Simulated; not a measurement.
System: AlCu, space group Pm-3m (No. 221).

Starting cell:
```
CELL_PARAMETERS angstrom
2.95684 0.00000 0.00000
0.00000 2.95684 0.00000
0.00000 0.00000 2.95684
ATOMIC_POSITIONS crystal
Al 0.00000 0.00000 0.00000
Cu 0.50000 0.50000 0.50000
```

Method: homogeneous strain of a crystal along one Voigt pattern with engineering shear, fractional coordinates fixed, by plane-wave density functional theory with PAW datasets, free energies less that of the undisturbed cell; scalar-relativistic. Level: r2SCAN, no spin polarisation.

wave cutoff 500 eV; k mesh 20×20×20; occupations Gaussian; smearing width 0.15 eV; k shift (0, 0, 0) (mesh steps); start relaxed; strain pattern (0, 0, 0, 0, 0, 1) (xx yy zz yz xz xy with engineering shear).

Describe the result: the energy change against strain. The strain takes the values −0.060, −0.030, 0.000, 0.015, 0.045.

The energy rises on both sides of the starting structure, which is therefore the lowest of these points. The energy change is 8.68 meV/atom at strain −0.060 and 4.67 meV/atom at 0.045; the lowest computed point is at strain 0.000 (0.00 meV/atom), and no other minimum shows.

```tsv
strain	energy change (meV/atom)
-0.060	8.68
-0.030	2.00
0.000	0.00
0.015	0.48
0.045	4.67
```

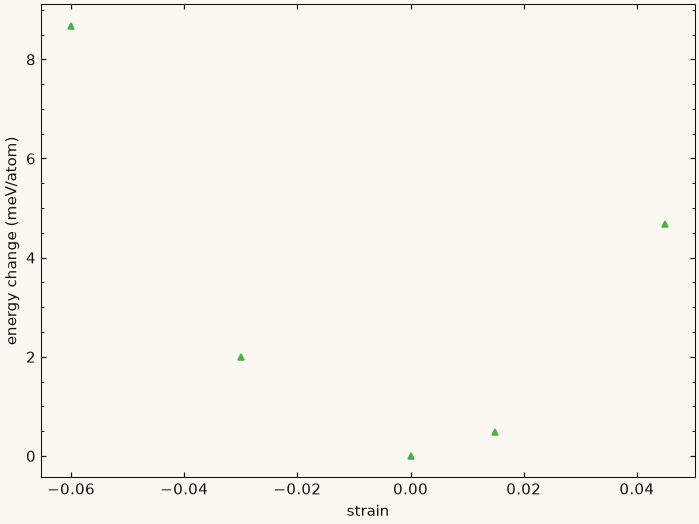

Cost: 5 of the runs behind this (r2SCAN single point; inputs of 2 atoms) needed 24 s to 1.9 min of wall time each (median 1.7 min), on one thread of Intel Xeon at 2.5 GHz (Skylake/Cascade Lake). Launch command: `dft run input.yaml --threads 1 --pin off --max-ram 2560MiB --backend cpu --events-out ev --progress --plain --runs-dir out`. The hosts were shared, so the times are rough. The program was a development build.
